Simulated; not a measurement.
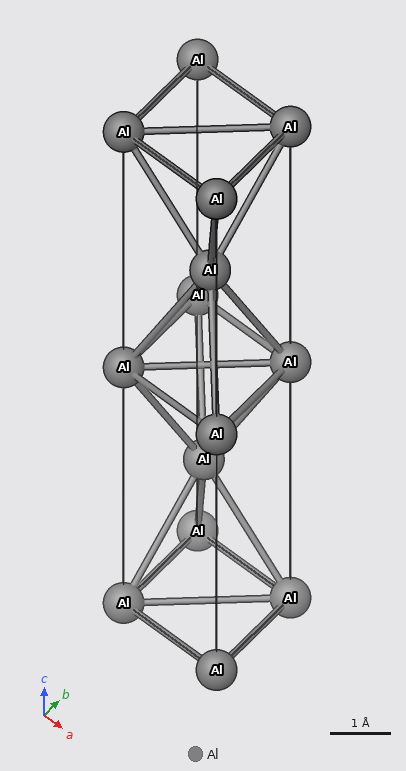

Drawn in the ball-and-stick manner and seen from a general direction. The conventional unit cell is outlined; an atom on or near a face, edge or corner is repeated at each equivalent position.

State composition, symmetry and coordination.

The element is aluminium. The structure has P6_3/mmc (No. 194) symmetry and a primitive hexagonal lattice. Its structure type: double hexagonal close-packed (α-La type). The cell holds four atoms. Each Al atom is coordinated by twelve Al at about 2.8 Å. The bonds build a three-dimensional framework.

Its origin is a structure listed in the Materials Project. Later steps of the study changed the cell or its atoms. It went into a calculation with the program.

The PBE+D3(BJ) single point behind this (4 atoms in its input) took 11 s of wall time on one thread of Arm Neoverse V2, with a peak memory of 0.42 GiB. The host was shared, and the program was a development build.
